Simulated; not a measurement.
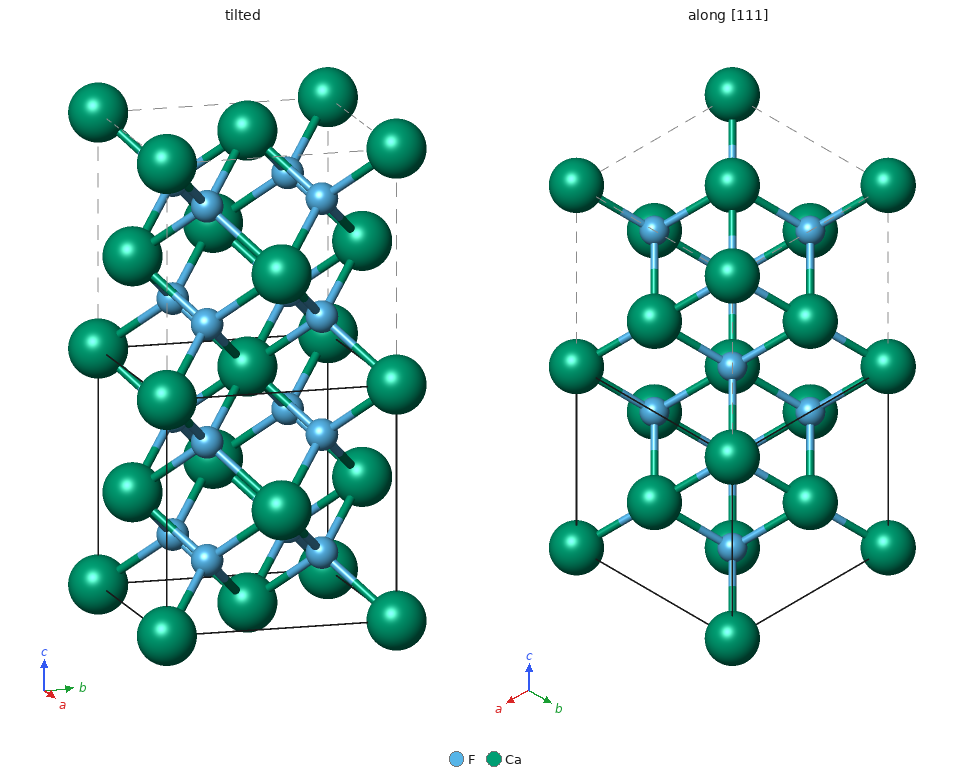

The image is a ball-and-stick drawing of a crystal, viewed slightly off an axis and along [111]. The picture spans 1×1×2 cells, one drawn cell (a repeat of the simulation cell) being drawn with solid lines. Cell: a = 5.408 Å, b = 5.408 Å, c = 5.463 Å, α = 90.00°, β = 90.00°, γ = 90.00°.

In words:

Chemical formula CaF₂. Strictly the space group is I4/mmm (No. 139, within 0.01 Å). It is a distorted form of a face-centred cubic structure, space group Fm-3m (No. 225) within 0.25 Å: fluorite (CaF₂ type). Content of the cell: 4 Ca, 8 F (Z = 4). F is surrounded by four Ca in a tetrahedral arrangement at about 2.3 Å. Each Ca is bonded to eight F in a cubic arrangement at about 2.3 Å. The bonds build a three-dimensional framework.

Provenance: a structure as deposited in the Crystallography Open Database. The cell was then strained or its atoms displaced on purpose. A calculation with the program used it as input.

Time and hardware: the run behind this (3 atoms in its input) needed 6.8 s on one thread of Arm Neoverse V1, with a peak memory of 0.41 GiB. The host was shared, so the time is rough. The program was a development build.
